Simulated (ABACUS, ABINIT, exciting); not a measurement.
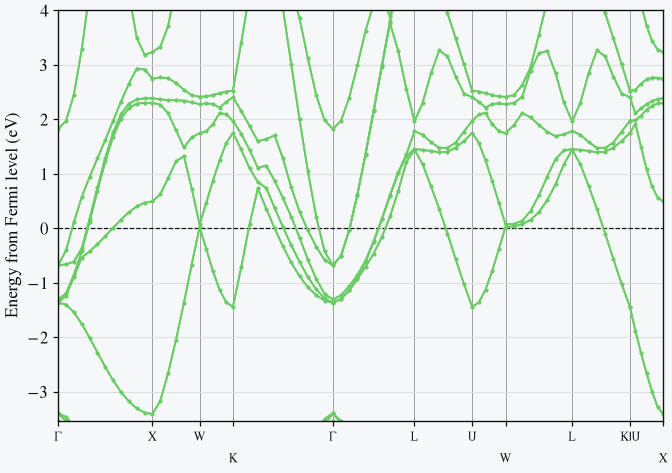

Band structure. Energies are counted from the Fermi level.

Which of these calculations gave it?
A. rocksalt ZrS, space group Fm-3m, 2 atoms in the primitive cell (cubic a = 5.250 Å); LDA+SOC
B. bcc Ti, space group Im-3m, 1 atom in the primitive cell (cubic a = 3.282 Å); rSCAN
C. fluorite-type PbF$_{2}$, space group Fm-3m, 3 atoms in the primitive cell (cubic a = 5.927 Å); PBE

A. A metal: 10 spinor bands cross the Fermi level along this path (the two partners of a degenerate pair count as two). At Γ the nearest levels lie 0.68 eV below and 1.82 eV above the Fermi level. A face-centred cubic lattice: the path Γ–X–W–K–Γ–L–U–W–L–K|U–X runs through the special points of its Brillouin zone.

Level of theory: LDA, all-electron LAPW+lo, shipped species files, valence relativity iora*, spin-orbit coupling, no magnetisation, 7×7×7 k mesh, Fermi-Dirac smearing of 0.05 eV; code exciting sodium.

The k mesh is thin for a metal, so its Fermi level is uncertain by some hundredths of an eV. Bands are joined in order of energy, so crossings between the computed points show as kinks or gaps.

Wall time: PBE band structure in ABINIT (3 atoms), 3.3 min on one thread of Arm Neoverse V2. The hosts were shared with other jobs.
